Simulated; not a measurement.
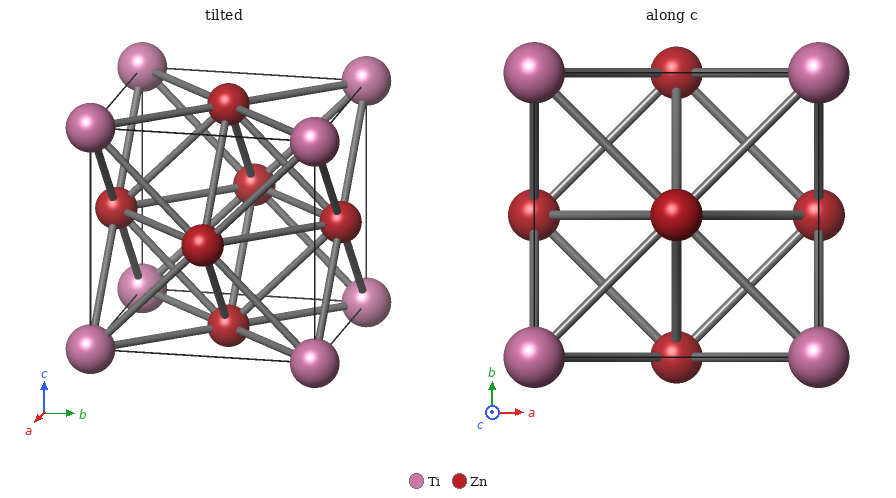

The structure above is drawn in ball-and-stick style and viewed slightly off an axis and along the c axis. The edges of the conventional unit cell are marked. Cell: a = 3.86 Å, b = 3.86 Å, c = 3.86 Å, α = 90.00°, β = 90.00°, γ = 90.00°.

The cell started as a structure as deposited in the Crystallography Open Database. Earlier steps of the study, as a rule a relaxation of our own, may have changed the cell and positions, so they can lie some per cent off the listed ones. It was run through an electronic-structure code as a DFT input.

Q: State composition, symmetry and coordination.

A: The material is TiZn3. The lattice is primitive cubic and the space group Pm-3m (No. 221). The structure type is Cu₃Au (L1₂) type. With Z = 1, the cell contains 1 Ti, 3 Zn. Ti sits among twelve Zn in a cuboctahedral arrangement at about 2.7 Å. Each Zn has eight Zn and four Ti in a cuboctahedral arrangement (about 2.7 Å to Zn, 2.7 Å to Ti). The bonds build a three-dimensional framework.

All computed values are from DFT PBEsol, scalar-relativistic, plane waves, PAW. Settings: plane-wave cutoff 420 eV, a 10×10×10 sampling of the Brillouin zone, Gaussian smearing of 0.1 eV, no spin polarisation.

Q: Is the electronic structure metallic or gapped?

A: A metal: bands cross the Fermi level.

Q: What charge does Bader's analysis assign to each element?

A: Ti +1.12 e; Zn -0.37 e.

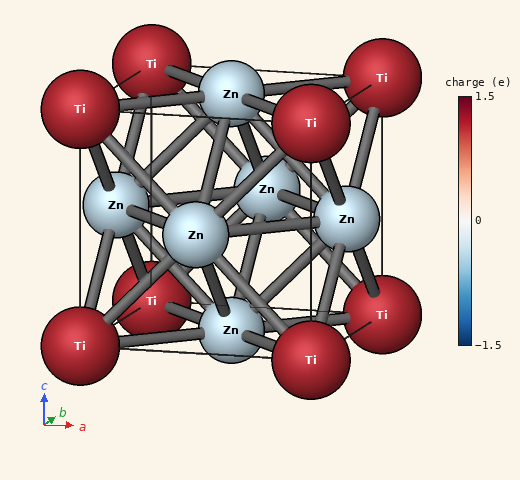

The atoms coloured by those charges. The run's cell of 4 atoms is drawn.

Q: Do the forces and the stress vanish for this geometry?

A: Yes. All forces vanish to within 0.01 eV/Å. The pressure is 0.0 GPa, close to zero.

A run of the PBEsol single point behind this (4 atoms in its input) took 36 s on one thread of Arm Neoverse V1, with a peak memory of 0.4 GiB. Command: `dft run input.yaml --threads 1 --pin off --max-ram 2560MiB --backend cpu --events-out ev --progress --plain --runs-dir out`. The host was shared, so the time is rough. The program was a development build.
